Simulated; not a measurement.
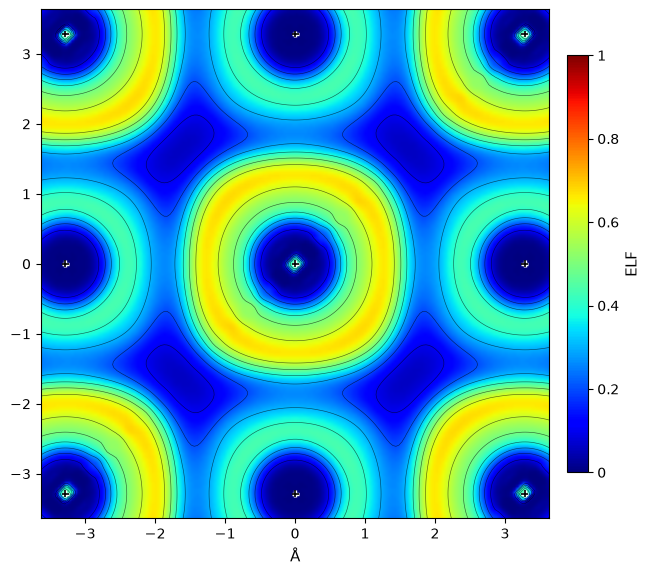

The ELF on a plane through atoms (crosses mark nuclei in the plane).

All numbers below come from DFT PBE, scalar-relativistic, plane waves, PAW.

Candidates:
A. TePb, a = 6.57 Å, b = 6.57 Å, c = 6.57 Å, α = 90.00°, β = 90.00°, γ = 90.00°. Space group Fm-3m; a structure from a database of computed crystals, not necessarily the ambient phase.
B. Lu2Mo2C3, a = 11.24 Å, b = 3.33 Å, c = 5.59 Å, α = 90.00°, β = 109.28°, γ = 90.00°. Space group C2/m; a structure from a database of computed crystals, not necessarily the ambient phase; computed without spin polarisation.
C. LuHO2, a = 5.58 Å, b = 5.58 Å, c = 5.89 Å, α = 75.22°, β = 75.22°, γ = 79.80°. Space group P2₁/m; a structure from a database of computed crystals, not necessarily the ambient phase.

Q: Which candidate gave the map?

A: Candidate A: TePb on the (010) plane of the conventional cell, which holds Te and Pb. Te–Pb (3.28 Å): the ELF peaks at about 0.65 in the valence shell of Te, 1.3 Å from its nucleus, and drops to about 0.25 between the two atoms.

Wall times: PBE single point (16 atoms), 8.3 s; PBE cell relaxation (2 runs, 2 to 7 atoms), 1.2 s to 1.8 min each. They ran on 8 threads of Arm Neoverse N1 or Arm Neoverse V2. Each time covers all that its run computed. The hosts were shared, and the program was a development build.
